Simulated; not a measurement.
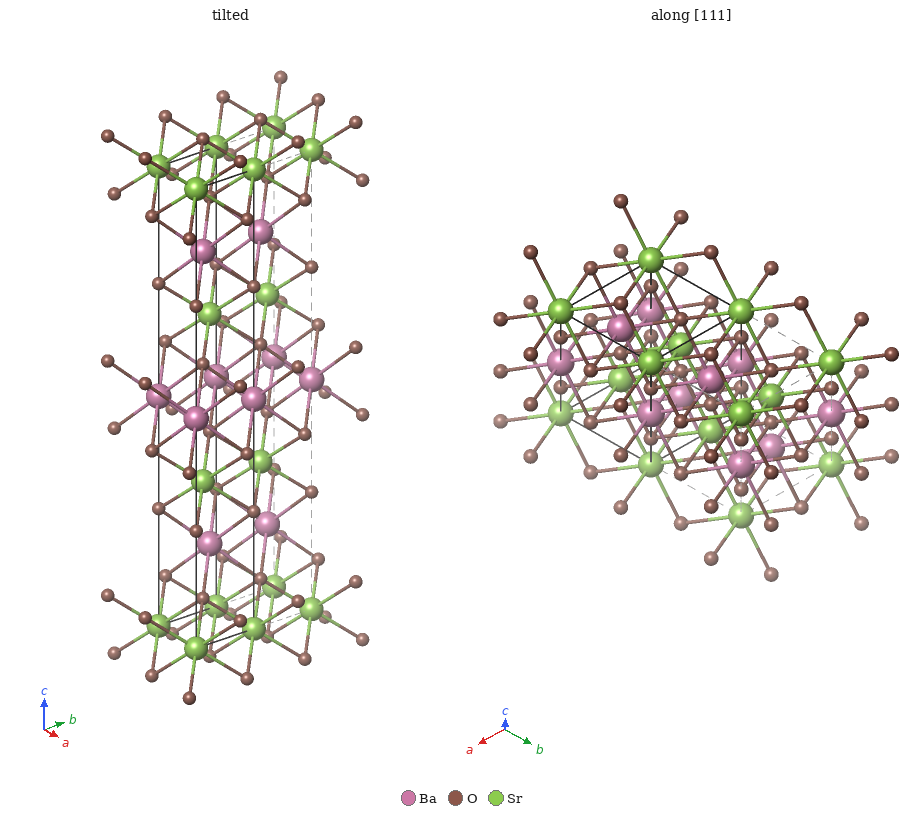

The image is a ball-and-stick drawing of a crystal, viewed slightly off an axis and along [111]. The solid frame is a single conventional unit cell within a 1×2×1 block. Some neighbours outside the box are added.

Characterise what is shown.

- Its composition is BaSrO₂.
- The structure has R-3m (No. 166) symmetry and a rhombohedral (trigonal R) lattice.
- This arrangement goes by the name α-NaFeO₂ type.
- It has 12 atoms to the cell (3 Ba, 3 Sr, 6 O).
- Around each Ba lie six O in an octahedral arrangement. O is linked to three Ba and three Sr in an octahedral arrangement. Sr sits among six O in an octahedral arrangement.
- The bonds build a three-dimensional framework.

Source of the structure: a structure listed in the Materials Project, with elements exchanged, so it need not be a known form of the compound. The geometry comes from a coarse first relaxation with the program, DFT r2SCAN, scalar-relativistic, plane waves, PAW.

Time and hardware: the r2SCAN cell relaxation behind this (4 atoms in its input) took 5.6 s (wall time) on 8 threads of Arm Neoverse V2, with a peak memory of 0.66 GiB. The host was shared with other jobs. The program was a development build.
